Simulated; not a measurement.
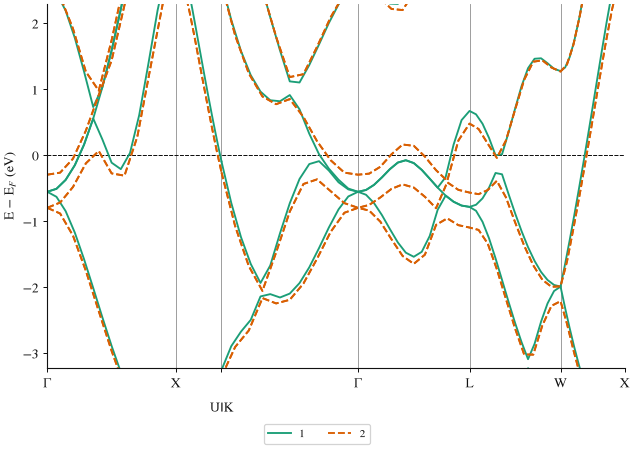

Band structures of W, space group Fm-3m (No. 225), 1 atom in the cell, by two methods on the same cell. Each is counted from its own Fermi level.

### Which curve is which? The methods: PBE+SOC, PBEsol.

1 is PBEsol; 2 is PBE+SOC. PBEsol gives a metal and PBE+SOC gives a metal. Spin-orbit coupling splits levels that are degenerate without it.

Settings. PBEsol: DFT PBEsol, scalar-relativistic, plane waves, PAW, no spin polarisation, 18×18×18 k mesh, 420 eV cutoff. PBE+SOC: DFT PBE, spin-orbit coupling, plane waves, PAW, 18×18×18 k mesh, 420 eV cutoff, Gaussian smearing of 0.1 eV.

Timing: of two timed runs behind this, the shorter took 8.6 s of wall time and the longer 13 s, on one thread of Arm Neoverse V2. The hosts were shared with other jobs. The program was a development build.
